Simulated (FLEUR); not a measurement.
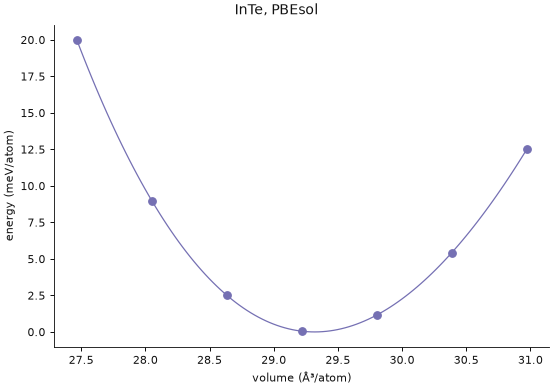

The plot gives the computed energy against volume for InTe, space group Fm-3m (No. 225).

Starting cell:
```xyz
2
Lattice="0.0000 3.0800 3.0800 3.0800 0.0000 3.0800 3.0800 3.0800 0.0000" Properties=species:S:1:pos:R:3 pbc="T T T"
Te    3.0800    3.0800    3.0800
In    0.0000    0.0000    0.0000
```

Calculation (FLEUR MaX-R8.1 (later development tree)): all-electron LAPW DFT, no spin polarisation; energies at scaled volumes of the given cell, shape and fractions fixed, counted from the fit's minimum, third-order Birch-Murnaghan fit. Level: PBEsol.

- k mesh: 8×8×8
- occupations: Fermi–Dirac
- smearing width: 0.05 eV
- potentials: all electron
- program settings: basis FLAPW, kmax 4.1 1/bohr

This calculation gives: equilibrium volume 29.32 Å³/atom and bulk modulus 48.0 GPa.

Now the level changes from PBEsol to LDA. What happens?

The equilibrium volume falls from 29.32 to 28.44 Å³/atom (−3.0 %) and the bulk modulus rises from 48.0 to 52.3 GPa (+9.0 %).

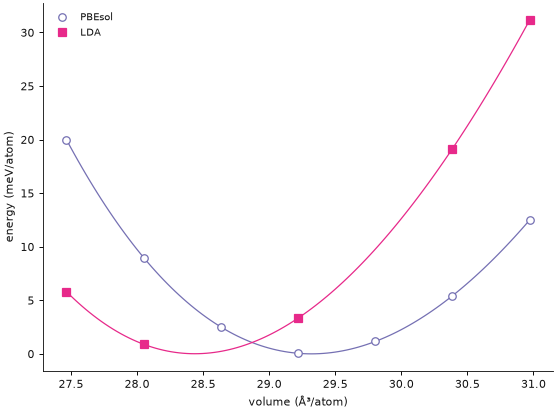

The two results together.

V0 and the bulk modulus come from third-order Birch–Murnaghan fits.
